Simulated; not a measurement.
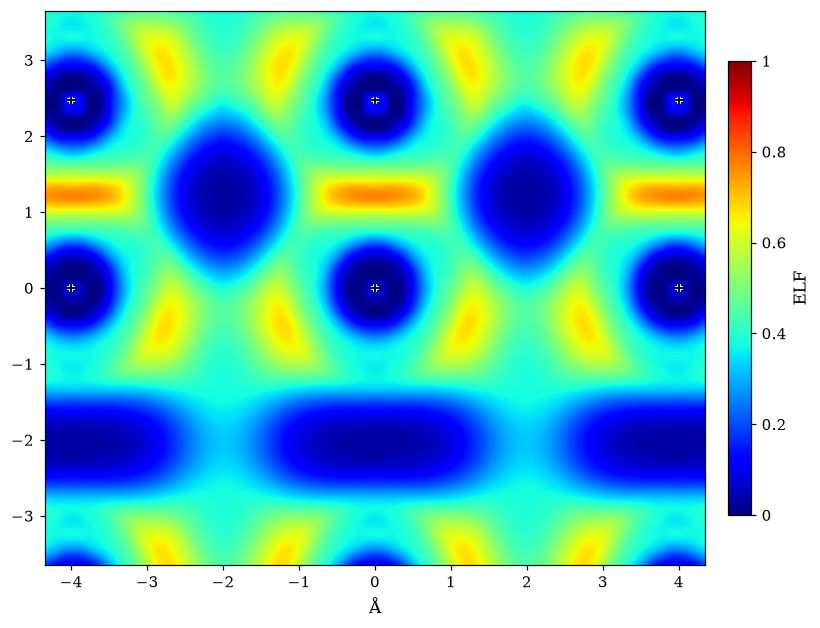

The ELF on a plane through atoms (crosses mark nuclei in the plane).

All numbers below come from DFT PBEsol, scalar-relativistic, plane waves, PAW.

Candidates:
A. Ge, a = 4.00 Å, b = 4.00 Å, c = 6.59 Å, α = 90.00°, β = 90.00°, γ = 120.00°. Space group P6₃/mmc; a cell that goes back to a database of computed crystals (as listed there, or changed since), not necessarily the ambient phase.
B. Ti, a = 5.58 Å, b = 5.62 Å, c = 5.62 Å, α = 108.78°, β = 109.77°, γ = 109.32°. Space group P1; changed on purpose from its base cell (all atoms moved at random (sigma 0.06 A a component), cell strained at random (sigma 0.01)); not relaxed (largest force 0.6 eV/Å); computed pressure about −3 GPa in this cell; computed without spin polarisation.

> Which system is this?

Candidate A: Ge on the (010) plane of the conventional cell, which holds Ge. Ge–Ge (2.47 Å): the ELF peaks at about 0.75 between the atoms.

Wall times: PBEsol cell relaxation (4 atoms), 24 s; PBEsol single point (8 atoms), 3.5 min. They ran on 2 threads of Intel Xeon Platinum 8259CL (Skylake/Cascade Lake). This isn't a like-for-like benchmark. The hosts were shared with other jobs. The program was a development build.
